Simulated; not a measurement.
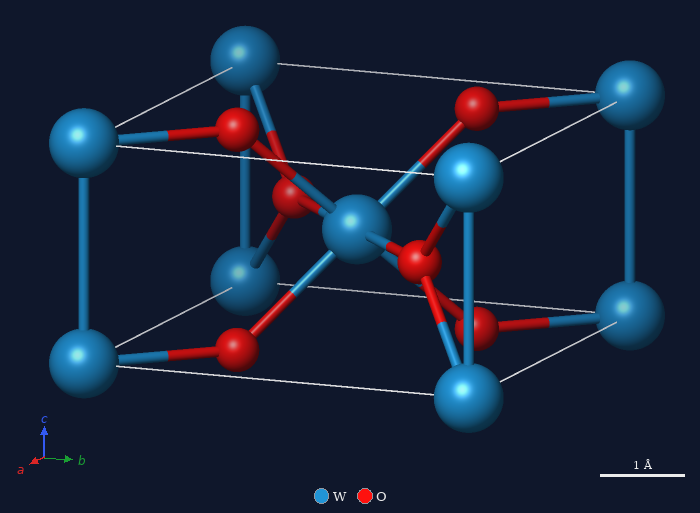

View slightly off an axis, drawn as a ball-and-stick model. The edges of the conventional unit cell are marked. Cell: a = 5.00 Å, b = 5.00 Å, c = 2.70 Å, α = 90.00°, β = 90.00°, γ = 90.00°.

The structure was taken from a structure listed in the Materials Project. Earlier steps of the study may have refined or changed the cell and positions. It was the input of a calculation with the program.

Question: Describe the crystal.

Answer: Its composition is WO2. Space group P4_2/mnm (No. 136), lattice primitive tetragonal. Cell content 2 W, 4 O; Z = 2. W is coordinated by six O and two W (about 2.0 to 2.1 Å to O, 2.7 Å to W). O is coordinated by three W at about 2.0 to 2.1 Å. The bonds build a three-dimensional framework.

Level of theory and settings: DFT PBEsol, scalar-relativistic, plane waves, PAW, E_cut = 420 eV, k-points about 0.19 Å⁻¹ apart, Gaussian smearing of 0.1 eV, no spin polarisation.

Question: How large a gap does the method give, if there is one?

Answer: No gap: in this calculation bands cross the Fermi level.

Question: What charge does Bader's analysis assign to each element?

Answer: W +2.24 e; O -1.12 e.

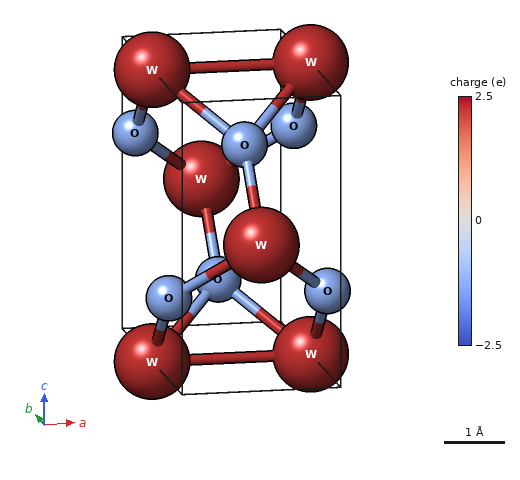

The atoms coloured by those charges. The run's cell of 6 atoms is drawn in a reduced setting, so axes and origin can differ from the first picture.

Question: Is the structure in equilibrium?

Answer: No. The largest force is 0.07 eV/Å, on O. The pressure is -8.3 GPa, so the cell would contract.

Run time: the PBEsol single point behind this (6 atoms in its input) took 2.9 min of wall time on one thread of Intel Xeon Platinum 8488C (Sapphire Rapids), with a peak memory of 1.5 GiB. Command: `dft run input.yaml --threads 1 --pin off --max-ram 2560MiB --backend cpu --events-out ev --progress --plain --runs-dir out`. The host was shared with other jobs. The program was a development build.
